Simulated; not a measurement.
Consider this structure.

```cif
data_structure
_symmetry_space_group_name_H-M 'P 1'
_symmetry_Int_Tables_number 1
_cell_length_a 3.3130
_cell_length_b 3.3130
_cell_length_c 4.5803
_cell_angle_alpha 90.000
_cell_angle_beta 90.000
_cell_angle_gamma 90.000
_cell_volume 50.27
loop_
_atom_site_label
_atom_site_type_symbol
_atom_site_fract_x
_atom_site_fract_y
_atom_site_fract_z
_atom_site_occupancy
Zr1 Zr 0.00000 0.00000 0.00000 1
B1 B 0.00000 0.00000 0.50000 1
Zr2 Zr 0.50000 0.50000 0.50000 1
B2 B 0.50000 0.50000 0.00000 1
```

Q: Describe what this structure looks like.

A: The material is ZrB. Its lattice is body-centred tetragonal, its space group I4/mmm (No. 139). In the cell are 2 Zr, 2 B, which makes 2 formula units. The polyhedra are ZrB6 octahedra; they share corners and edges. Zr is linked to six B in an octahedral arrangement at 2.29 to 2.34 Å. B is coordinated by six Zr in an octahedral arrangement at 2.29 to 2.34 Å. Some metal-metal contacts may not be counted. The bonds build a three-dimensional framework.

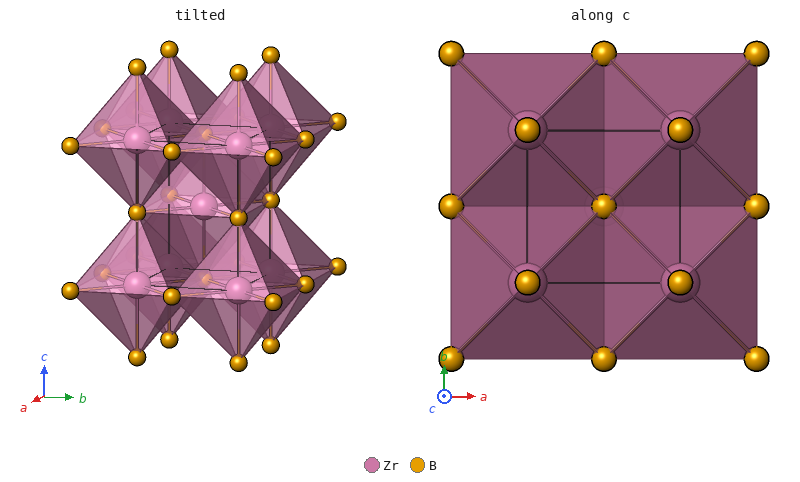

Polyhedral model, viewed slightly off an axis and along the c axis. The conventional unit cell is drawn as a box. Some neighbours outside the box are added. Colours: zirconium pink, boron orange.

Origin of the cell: a structure as deposited in the Crystallography Open Database. The cell was then strained or its atoms displaced on purpose. The program was used for an electronic-structure calculation on it.

At this level of theory the cell isn't at rest (compressed, at 35 GPa), so its distances can differ from those at equilibrium, the more so the softer the solid.

Cost: the run behind this (2 atoms in its input) needed 5.3 s of wall time on one thread (processor not recorded). The program was a development build.
